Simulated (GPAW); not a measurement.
System: TaS₂, space group P-3m1 (No. 164).

Input of the run:
```
from ase import Atoms
from ase.eos import EquationOfState
from ase.io import Trajectory
from ase.units import GPa
from gpaw import GPAW, PW, setup_paths

setup_paths.insert(0, '.')

atoms = Atoms(['Ta', 'S', 'S'],
              cell=[[3.35, 0.0, 0.0],
                    [-1.675, 2.9011851027, 0.0],
                    [0.0, 0.0, 5.86]],
              scaled_positions=[[0.0, 0.0, 0.0],
                                [0.6666666667, 0.3333333333, 0.75],
                                [0.3333333333, 0.6666666667, 0.25]],
              pbc=True)

traj = Trajectory('eos.traj', 'w')
volumes, energies = [], []
for x in [0.94, 0.96, 0.98, 1.0, 1.02, 1.04, 1.06]:
    a = atoms.copy()
    a.set_cell(atoms.cell * x**(1 / 3), scale_atoms=True)
    calc = GPAW(mode=PW(600),
                xc='LDA',
                kpts={'size': (7, 7, 4), 'gamma': True},
                occupations={'name': 'fermi-dirac', 'width': 0.05},
                setups={'S': 'jth', 'Ta': 'jth'},
                nbands=-13,
                convergence={'density': 1e-05, 'energy': 1e-05},
                maxiter=150,
                txt=f'eos-{x:.2f}.txt')
    a.calc = calc
    energies.append(a.get_potential_energy(force_consistent=True))
    volumes.append(a.get_volume())
    p = -a.get_stress()[:3].mean() / GPa
    calc.write(f'eos-{x:.2f}.gpw')
    traj.write(a)
    print(f'{x:.2f} {volumes[-1]:10.4f} A^3 {energies[-1]:14.6f} eV {p:9.3f} GPa', flush=True)

v0, e0, B = EquationOfState(volumes, energies, eos='birchmurnaghan').fit()
print(f'V0 = {v0:.4f} A^3, E0 = {e0:.6f} eV, B0 = {B / GPa:.2f} GPa')
```

Run as:
```bash
OMP_NUM_THREADS=1 python run.py
```

Calculation (GPAW 26.7.0): PAW DFT in plane waves, on a grid or in atomic orbitals, no spin polarisation; energies at scaled volumes of the given cell, shape and fractions fixed, counted from the fit's minimum, third-order Birch-Murnaghan fit. Level: LDA.

- k mesh: 7×7×4
- occupations: Fermi–Dirac
- smearing width: 0.05 eV
- potentials: JTH PAW 2.0
- wave cutoff: 600 eV
- program settings: basis pw

What does the calculation give for the energy against volume? The volume takes the values 17.85, 18.23, 18.60, 18.98, 19.36, 19.74, 20.12 Å³/atom.

A third-order Birch–Murnaghan fit gives V0 = 19.19 Å³/atom, B0 = 140 GPa and B′ = 3.0. The energy is 45.16 meV/atom at volume 17.85 Å³/atom and 18.71 meV/atom at 20.12 Å³/atom; the lowest computed point is at volume 19.36 Å³/atom (0.72 meV/atom), and no other minimum shows.

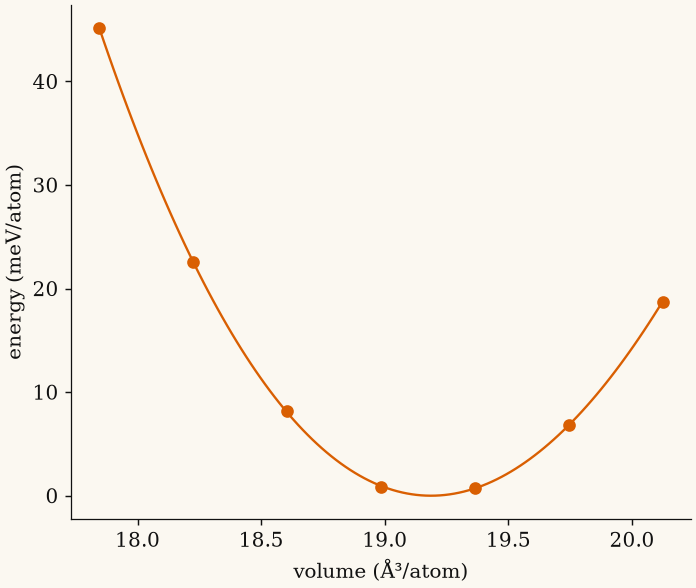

Keep in mind: outside data set cut short; shape and atomic fractions are frozen while scaling, which makes layered, chain and framework solids too stiff.

The LDA equation of state behind this (3 atoms in its input) took 2.5 min (wall time) on one thread of Arm Neoverse V1. The host was shared with other jobs, which can slow a run.
